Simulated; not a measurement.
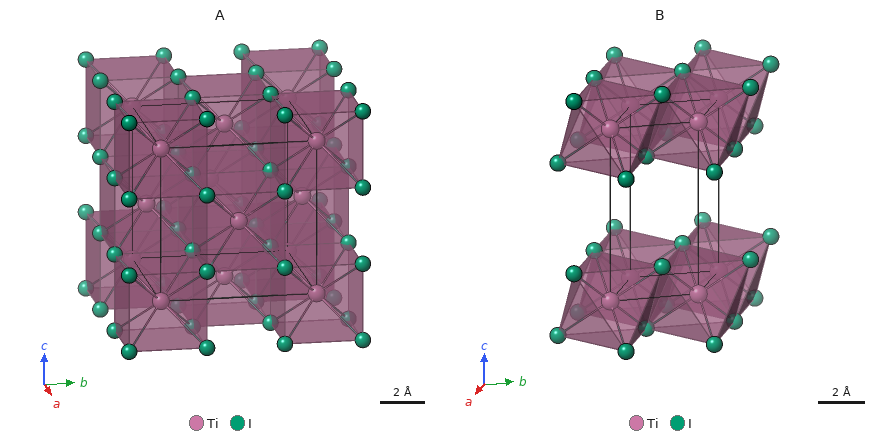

Two structures of TiI2, each relaxed to rest (conventional cells in solid outline, small ones repeated, not to one scale). Method: DFT PBE, scalar-relativistic, plane waves, PAW, with collinear spins.

### State the structure in each panel.

A: fluorite (CaF₂ type), Fm-3m. B: cadmium iodide (CdI₂, 1T) type, P-3m1.

### Which structure wins energetically, and by what margin?

B is lower, by 320 meV/atom at this level of theory (energies at zero smearing). Volumes: A 31.5, B 37.3 Å³/atom.

One or both may be structure types tried for this composition rather than known phases.

Of two timed runs behind this (PBE cell relaxation; inputs of 3 atoms), the shorter took 40 s of wall time and the longer 1.7 min, on one thread of Arm Neoverse V1. The hosts were shared, and the program was a development build.
